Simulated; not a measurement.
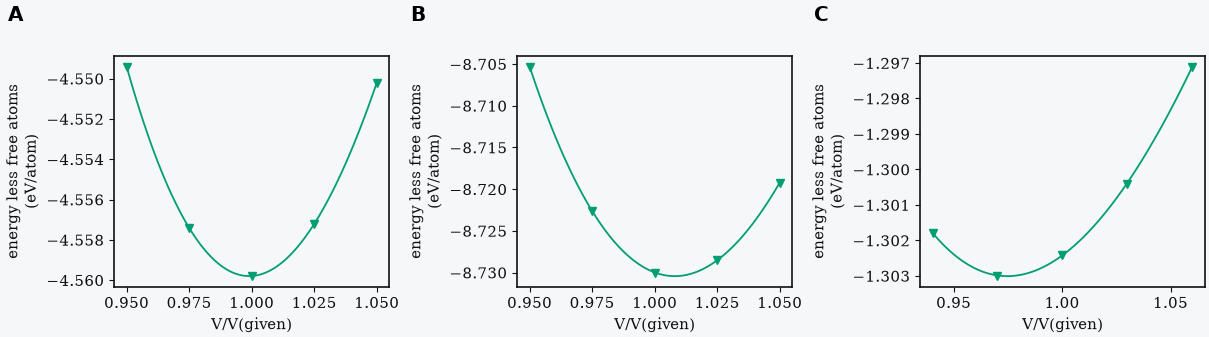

Each panel shows the energy less free atoms against V/V(given) for one of these solids: BN, F-43m (No. 216), 5.9 Å³/atom; Na, Im-3m (No. 229), 38.0 Å³/atom; Y, Fm-3m (No. 225), 32.5 Å³/atom.

How it was computed, with an electronic-structure code: periodic Kohn-Sham DFT of a crystal at fixed atoms, scaled to the stated factor times the given cell; pressure positive in compression, energy less spherical unpolarised free atoms. Level: PBE.

**Match the panels to the solids.**

A is Y (energy less free atoms from −4.5598 eV/atom to −4.5494 eV/atom, V0 32.43 Å³/atom, B0 39.4 GPa); B is BN (energy less free atoms from −8.7300 eV/atom to −8.7053 eV/atom, V0 5.953 Å³/atom, B0 372 GPa); C is Na (energy less free atoms from −1.3030 eV/atom to −1.2971 eV/atom, V0 37.02 Å³/atom, B0 7.87 GPa).

Cost: 15 timed runs behind this took 2.5 to 9.2 s of wall time each (median 3.9 s), on one thread (processor not recorded). The program was a development build.
